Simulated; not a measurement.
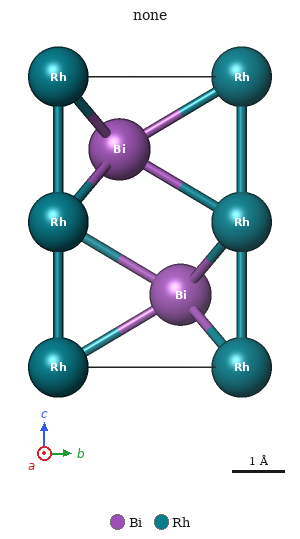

Crystalline BiRh (set up in P6_3/mmc), relaxed (cell and atoms) with several dispersion corrections. The picture shows the result with none. Style: ball-and-stick. Shown: the cell of the calculation, along the a axis.

Computed with an electronic-structure code: PBEsol, built-in PAW. Set-up: plane-wave cutoff 420 eV; k-point mesh 8 × 8 × 5; occupations fermi-dirac; smearing width 0.05 eV; no spin polarisation; cell and atoms relaxed; force threshold 0.01 eV/Å.

```json
{"dispersion correction": "none", "volume (Å³/atom)": "20.619", "a (Å)": "4.108", "c (Å)": "5.643"}
{"dispersion correction": "D3(BJ)", "volume (Å³/atom)": "19.920", "a (Å)": "4.058", "c (Å)": "5.587"}
{"dispersion correction": "D4", "volume (Å³/atom)": "?", "a (Å)": "?", "c (Å)": "?"}
{"dispersion correction": "D3(BJ)-ATM", "volume (Å³/atom)": "20.031", "a (Å)": "4.066", "c (Å)": "5.596"}
```

Question: Fill in the missing row.

Answer: With D4 the volume falls between D3(BJ)-ATM (20.031) and none (20.619). The calculation gives 20.177 Å³/atom (a = 4.077 Å, c = 5.607 Å). In order of volume: D3(BJ) < D3(BJ)-ATM < D4 < none; the spread is 3.5 %.

Each member starts from this one structure; whether another phase lies lower wasn't checked.

Time and hardware: 4 timed runs behind this (inputs of 4 atoms) took 21 to 27 s of wall time each, on one thread of Intel Xeon at 2.3 GHz. For example: PBEsol+D4 cell relaxation, 21 s; PBEsol+D3(BJ) cell relaxation, 24 s; PBEsol cell relaxation, 27 s. This isn't a like-for-like benchmark. The hosts were shared with other jobs. The program was a development build.
